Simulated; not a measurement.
**Single-point calculation of CoSi2**

CoSi2 (Fm-3m, 3 atoms in the cell), computed with DFT PBE+D3(BJ), scalar-relativistic, plane waves, PAW, spin-polarised.

The structure derives from an entry of the Crystallography Open Database. Figures and captions count atoms from 1; the log counts them from 0 in places.

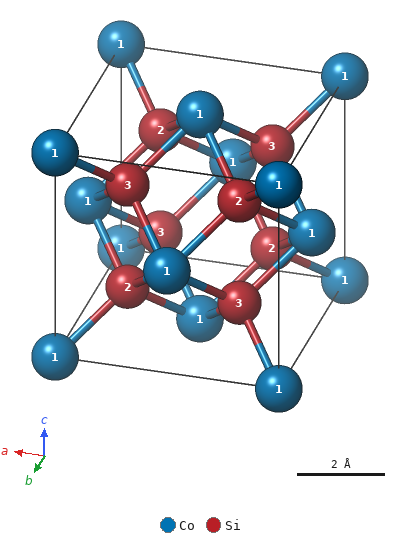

**Figure 1.** The structure (ball-and-stick view of the cell 4 times as large as that of the calculation, set on its symmetry axes, seen at an oblique angle; atoms are numbered from 1 in the order of the input). Near neighbours in the crystal (not all of them lie inside the picture): Co has 8 Si at 2.32 Å; Si has 4 Co at 2.32 Å.

**Results in brief**

```tsv
quantity	value
outcome	converged
space group (tolerance 0.01 Å)	Fm-3m (225)
electrons treated	25
free energy	−6400.4900 eV
Fermi energy	12.932 eV
gap on the k-point mesh	none (metallic)
net moment of the cell	0.00 μB
integrated absolute moment	0.00 μB
pressure	−6.13 GPa
largest force (length of the vector)	under 0.001 eV/Å
hardware	8 threads of Intel Xeon (Sapphire Rapids), 32 GiB of memory available, shared host
peak memory	0.38 GiB
```

**Notes**

The program warns: starting moments were lost or changed. The cell is under a tension of 6.1 GPa at this level, so it is not at its volume of zero pressure.

**The input**
```yaml
crystal:
  lattice:
    - [0.0, 2.6825, 2.6825]
    - [2.6825, 0.0, 2.6825]
    - [2.6825, 2.6825, 0.0]
  atoms:
    - { symbol: Co, position: [0.0, 0.0, 0.0], spin: 3.0 }
    - { symbol: Si, position: [0.25, 0.25, 0.25] }
    - { symbol: Si, position: [0.75, 0.75, 0.75] }
basis:
  ecutwfc: 420
kpoints:
  mp_grid: { grid: [6, 6, 6] }
hamiltonian:
  xc: pbe
  dispersion: d3bj
scf:
  occupations: { method: gaussian, width: 0.1 }
  lower_state_search: "off"
output:
  forces: true
  stress: true
  eigenvalues: true
  populations: true
magnetization:
  spin_polarized: true
```

Launched with:
```bash
dft run input.yaml --threads 8 --pin off --max-ram 20480MiB --backend cpu --events-out ev --progress --plain --runs-dir out
```

**The program's output**
```
Engine: dft, x86_64-unknown-linux-gnu
Pseudopotentials: kind: paw
Pseudopotential: Co, paw, valence charge 17, recommended cutoff 420 eV (normal), Co.paw
Pseudopotential: Si, paw, valence charge 4, recommended cutoff 420 eV (normal), Si.paw
Functional definition: PBE
  parameter kappa = 0.804
  parameter beta = 0.06672455060314922
  exchange = pbe_x(kappa = kappa, mu = beta*pi^2/3)
  correlation = pbe_c(beta = beta)
Crystal: 3 atoms, lattice volume = 38.606 Å³
Basis set: ecut = 420 eV, 749 PW (Γ), exchange–correlation on 54×54×54 points (8 copies of the dense FFT grid, shifted against one another)
Bands: 18, of which v1, the nominal top of the filled ones, is band 13 counted from 1 (12 counted from 0)
Symmetry: 48 space group operations
Space group: Fm-3m (ITA 225), of the structure as read, at distance tolerance 3.4e-5 Å
Magnetic group: BNS 225.116 (UNI 1618), of the structure as read, at distance tolerance 3.4e-5 Å
k-points: 16 of 216
Non-local potential: Co, projectors of the file, l = 0: 3, l = 1: 2, l = 2: 3, l = 3: 1
Non-local potential: Si, projectors of the file, l = 0: 2, l = 1: 2, l = 2: 2
PAW form: soft (Blöchl's): semilocal exchange-correlation on the pseudo side does not see the compensation charge
PAW one-centre angular grid: Co, 590 points (default); XC on 64 Gauss nodes
PAW one-centre angular grid: Si, 110 points (default); XC on 64 Gauss nodes
Initial density: superposition of atomic densities (chi_scale 0.1, normalization cell)
Starting moments: Σ|m| = 3 μB on 1 of 3 sites
Initial wavefunctions: pseudopotential atomic-orbital guess
Functional: x = pbe(κ = 0.804, μ = 0.2195149727645171), c = pbe(β = 0.06672455060314922)
SCF iter   1: F=—  HF=-6400.190876 eV  |F-HF|=—  |Δ(HF+E_count)|=         —  Δρ=2.13e-1 (↑1.11e-1 ↓2.13e-1)  dr2=6.22e0  dr2_m=9.00e0  M=0.451 μB ∫|m|=0.949 μB  β_m=0.30  ethr=3.10e-3  ⟨swp⟩=5.2  Hψ=2800  notcnv=0
preconditioner: auto → Kerker (q_TF=auto, 2.538 Å⁻¹)  [metal: Δε(μ)=0.028 eV  Ē_g=9.443 eV  σ=0.100 eV  W_gap=0.16  n_scr=14 (ndim 8)  ℏωp=24.6 eV  f_vac=0.000  D(μ)=1.98/eV (n_scr^D=14)]
spin=Collinear: Kerker preconditioning applied to the charge; magnetization (m = ρ↑ − ρ↓) channel mixes plain (no charge-response kernel on spin).
SCF iter   2: F=—  HF=-6399.666173 eV  |F-HF|=—  |Δ(HF+E_count)|=   5.25e-1  Δρ=1.76e-1 (↑1.76e-1 ↓1.15e-1)  dr2=1.30e0  dr2_m=7.25e0  M=0.657 μB ∫|m|=1.226 μB  β_m=0.30  ethr=3.10e-3  ⟨swp⟩=2.8  Hψ=1303  notcnv=0  defer=37
Mixer restart at iter 2: flushing history
spin-set hold released at iteration 2 (the charge has settled, or the pull on large starting moments outlasts its swing): the magnetisation degrees of freedom join the quasi-Newton model from the next iteration; the mixer history was flushed
SCF iter   3: F=—  HF=-6399.967263 eV  |F-HF|=—  |Δ(HF+E_count)|=   3.01e-1  Δρ=1.37e-1 (↑1.07e-1 ↓1.37e-1)  dr2=1.28e0  dr2_m=5.16e0  M=0.413 μB ∫|m|=0.948 μB  β_m=0.65  ethr=3.10e-3  ⟨swp⟩=2.2  Hψ=1112  notcnv=0  defer=37
SCF iter   4: F=—  HF=-6400.778162 eV  |F-HF|=—  |Δ(HF+E_count)|=   8.11e-1  Δρ=1.19e-1 (↑1.19e-1 ↓2.39e-2)  dr2=4.23e0  dr2_m=9.02e-1  M=0.431 μB ∫|m|=0.684 μB  β_m=0.74  ethr=3.10e-3  ⟨swp⟩=3.5  Hψ=1234  notcnv=0  defer=37
SCF iter   5: F=—  HF=-6400.499178 eV  |F-HF|=—  |Δ(HF+E_count)|=   2.79e-1  Δρ=1.92e-2 (↑1.92e-2 ↓8.95e-3)  dr2=2.17e-1  dr2_m=1.02e-2  M=-0.004 μB ∫|m|=0.091 μB  β_m=0.87  ethr=3.10e-3  ⟨swp⟩=2.2  Hψ=1263  notcnv=0  defer=39
SCF iter   6: F=—  HF=-6400.490963 eV  |F-HF|=—  |Δ(HF+E_count)|=   8.22e-3  Δρ=6.59e-3 (↑2.84e-3 ↓6.59e-3)  dr2=2.58e-2  dr2_m=1.79e-3  M=-0.034 μB ∫|m|=0.035 μB  β_m=0.85  ethr=8.68e-4  ⟨swp⟩=1.8  Hψ=678  notcnv=0  defer=38
SCF iter   7: F=—  HF=-6400.490287 eV  |F-HF|=—  |Δ(HF+E_count)|=   6.76e-4  Δρ=3.56e-3 (↑3.56e-3 ↓1.78e-3)  dr2=7.46e-3  dr2_m=3.53e-4  M=-0.016 μB ∫|m|=0.017 μB  β_m=0.92  ethr=1.03e-4  ⟨swp⟩=2.0  Hψ=758  notcnv=0  defer=38
SCF iter   8: F=—  HF=-6400.489978 eV  |F-HF|=—  |Δ(HF+E_count)|=   3.10e-4  Δρ=7.84e-4 (↑2.40e-4 ↓7.84e-4)  dr2=2.95e-4  dr2_m=4.85e-5  M=0.002 μB ∫|m|=0.005 μB  β_m=0.93  ethr=2.99e-5  ⟨swp⟩=1.2  Hψ=616  notcnv=0  defer=38
SCF iter   9: F=—  HF=-6400.490026 eV  |F-HF|=—  |Δ(HF+E_count)|=   4.82e-5  Δρ=3.22e-4 (↑3.22e-4 ↓1.06e-4)  dr2=3.80e-5  dr2_m=9.66e-6  M=0.002 μB ∫|m|=0.002 μB  β_m=0.97  ethr=1.18e-6  ⟨swp⟩=2.4  Hψ=765  notcnv=0  defer=38
SCF iter  10: F=—  HF=-6400.490044 eV  |F-HF|=—  |Δ(HF+E_count)|=   1.84e-5  Δρ=7.12e-5 (↑7.12e-5 ↓4.07e-5)  dr2=1.49e-6  dr2_m=8.72e-7  M=0.001 μB ∫|m|=0.001 μB  β_m=0.98  ethr=1.52e-7  ⟨swp⟩=2.2  Hψ=738  notcnv=0  defer=38
SCF iter  11: F=—  HF=-6400.490045 eV  |F-HF|=—  |Δ(HF+E_count)|=   1.12e-6  Δρ=2.70e-5 (↑2.70e-5 ↓9.07e-6)  dr2=1.93e-7  dr2_m=8.55e-8  M=0.000 μB ∫|m|=0.000 μB  β_m=0.99  ethr=5.95e-9  ⟨swp⟩=2.2  Hψ=739  notcnv=0  defer=38
iter 12 did not close the SCF: its close was put off for a magnetic moment that had not settled (scf_convergence_deferred on its scf_iter line)
SCF iter  12: F=-6400.490045 eV  HF=-6400.490045 eV  |F-HF|=3.46e-11  |Δ(HF+E_count)|=   4.66e-8  Δρ=2.03e-6 (↑8.73e-7 ↓2.03e-6)  dr2=3.06e-10  dr2_m=6.76e-10  M=0.000 μB ∫|m|=0.000 μB  β_m=1.00  ethr=4.00e-10  ⟨swp⟩=9.1  Hψ=2442  notcnv=0
SCF iter  13: F=-6400.490045 eV  HF=-6400.490045 eV  |F-HF|=3.64e-12  |Δ(HF+E_count)|=  3.25e-10  Δρ=1.27e-7 (↑7.51e-8 ↓1.27e-7)  dr2=1.68e-12  dr2_m=3.14e-12  M=0.000 μB ∫|m|=0.000 μB  ethr=1.22e-12  ⟨swp⟩=1.0  Hψ=1506  notcnv=0
WARN: the starting moments were not kept: the SCF closed with an absolute magnetisation of 1.4e-6 μB, where they sum to 3 μB in size (1 site). That is at most 0.1 of that sum. Measured as dr2_m measures the in/out step, that magnetisation stands 2.0e-12 eV from none, at or under the dr2_threshold of 1.0e-7 eV: it is no larger than a step whose dr2_m would equal this threshold. The system may hold no moment; this SCF shows only that its start led to no more than that. To try another start: raise the starting moments (crystal.atoms[].spin, magnetization.per_species, magnetization.initial_magnetization, or on a non-collinear deck that types none of these the spinor_matrix: blocks that start its atoms; where the total moment is fixed, keep their sum and leave initial_magnetization as it is; typed ones take the place of any that the run laid by itself, positive ones on a crystal's lanthanoids without a Hubbard term where scf.initial_density.shell_occupations: [] is typed) or, if the notice of its spin-set hold's release reads "site moments contracting" or "site moments show no strong build", lengthen the hold (scf.mixing.spin_hold: { on: { confirm: 4 } }). Each may lead to a state that holds a moment. A second SCF, from the converged charge density, with the starting moments and any scf.initial_density.shell_occupations laid on it anew, would have followed, and was not run: the deck does not ask for one (magnetization.retry_lost_moments is false, the default). To let it run, set magnetization.retry_lost_moments: true and run the deck again, where that key's refused combinations let it; where memory then withholds it, that run's warning says so.
SCF 1 converged in 13 iterations: F = -6400.490045 eV  dr2 = 1.68e-12
  greatest PAW one-centre occupation: 1.000 electrons in one spin orbital (limit 2), on the Co atom at site 0 (counted from 0), in its partial waves of l = 0
```

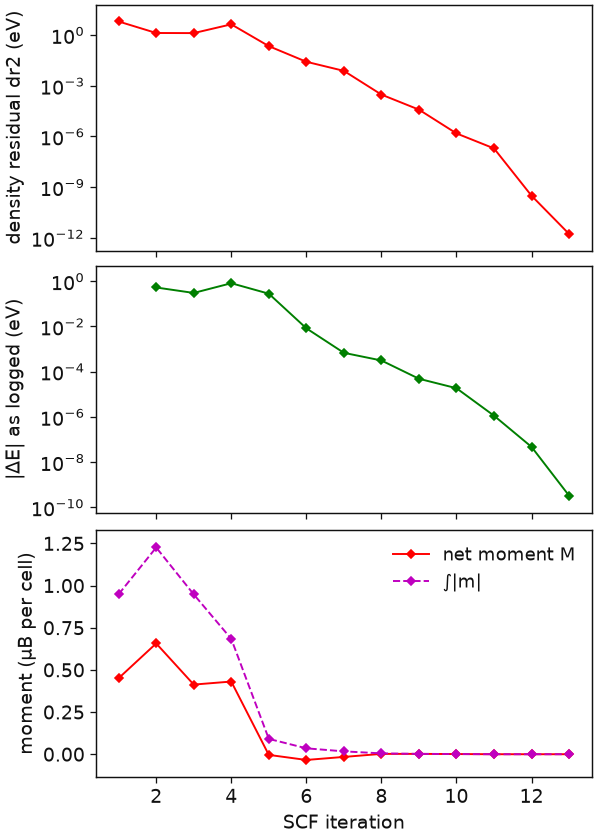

**Figure 2.** Convergence of the self-consistent field: density residual dr2, size of the energy change and magnetic moment against the SCF iteration. The residual comes down, with one marked jump up, by a factor of about 3, at step 4. The net moment goes from 0.5 to 0.0 μB per cell, and ∫|m| falls to zero.

```
SCF converged after 13 iterations
Magnetization: 0.0000 μB (12.5000 up, 12.5000 down)
Absolute magnetization: 0.0000 μB (∫|ρ↑−ρ↓|, with the PAW one-centre terms)
Spin contamination: 0.0000 ħ² per cell (⟨S²⟩ above its minimum at these occupations)
Per-site moments (μB) at R_I (Å): [(7.251387295628887e-7, 0.9582841725813496), (-4.07619155896441e-8, 0.9582841725813496), (-4.076191585349722e-8, 0.9582841725813496)]
Free energy (F): -6400.490045 eV
Harris-Foulkes:  -6400.490045 eV  (|F-HF|=3.64e-12)
Internal energy: -6400.481339 eV  (E = F + TS)
E sigma→0 (E₀):  -6400.485692 eV
Entropy (-TS):   -0.008707 eV (-2.902 meV/atom)
Fermi energy:    12.931959 eV
--- Per-component energies (eV) ---
  E_band       = -285.739192
  E_kinetic    = 547.086205
  E_local      = -4102.026315  (includes V_loc(G=0)·N_el)
  E_nonlocal   = 501.293409
  E_hartree    = 1784.441798
  E_xc         = -273.927708
  E_vxc        = -305.026183  (∫ρ·V_xc dr)
  E_paw        = -2541.432001  (= ΣΔE_a)
  E_vpaw       = -495.949996  (= ΣTr[D̂ρ^β])
  E_aug_tail   = 0.000165  (compensation charges beyond the density's cutoff)
  E_ewald      = -2314.597084
  E_disp       = -1.319806  (pairwise vdW)
  E_smearing   = -0.008707  (= −TS)
  E_closure    = 0.000000  (closes the sum)
  Σ components = -6400.490045   (vs F -6400.490045, Δ=0.00e0)
--- Forces (eV/Å), atoms counted from 1 ---
  atom   1  Co    -0.00000000     0.00000000    -0.00000000
  atom   2  Si    -0.00000000    -0.00000000     0.00000000
  atom   3  Si     0.00000000     0.00000000    -0.00000000
  max |Σ_I F_I| component: 1.85e-17 eV/Å
--- Stress (GPa, compression-positive) ---
       -6.129950      -0.000000      -0.000000
        0.000000      -6.129950       0.000000
       -0.000000      -0.000000      -6.129950
  P = ⅓ Tr σ = -6.1300 GPa (-61.300 kbar)
--- Band table (eV; the first three rows and the last of 32) ---
  k-point 0 ↑: bands = ["-81.9341", "-45.2491", "-45.2491", "-45.2491", "-0.2982", "8.7430", "8.7430", "8.7430", "10.9195", "10.9195", "13.5090", "16.2219", "16.2219", "16.2219", "16.2252", "16.2252", "16.2252", "18.4412"]
  k-point 1 ↑: bands = ["-81.9341", "-45.2497", "-45.2492", "-45.2492", "0.1207", "7.7744", "8.8842", "8.8842", "10.8172", "10.8172", "12.9778", "14.5535", "14.7429", "14.7429", "17.1198", "17.1198", "17.8094", "18.3572"]
  k-point 2 ↑: bands = ["-81.9341", "-45.2509", "-45.2494", "-45.2494", "1.3422", "5.6463", "9.1480", "9.1480", "10.8431", "10.8431", "11.2101", "13.2545", "13.2545", "15.3724", "16.4229", "16.4229", "17.1352", "20.7604"]
  k-point 15 ↓: bands = ["-81.9341", "-45.2511", "-45.2503", "-45.2500", "4.1871", "5.3552", "6.1528", "7.6490", "10.0801", "10.7535", "10.8736", "11.3554", "11.9821", "15.2438", "17.2040", "18.0376", "21.2444", "22.2574"]
--- Löwdin populations: 3 sites ---
  site symbol       q [e]    m [muB]
     0     Co     16.7186     0.0000
     1     Si      3.9713    -0.0000
     2     Si      3.9713    -0.0000
  spilling = 0.013555 (of n_electrons = 25.000000)
```

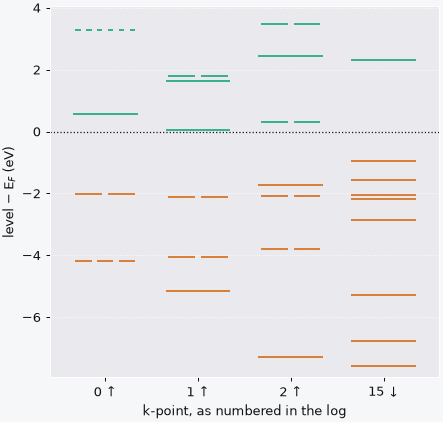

**Figure 3.** Kohn–Sham levels near the Fermi level (dotted) at the few k-points that the log prints; levels within 0.02 eV of each other stand side by side. The system is metallic on the full mesh.
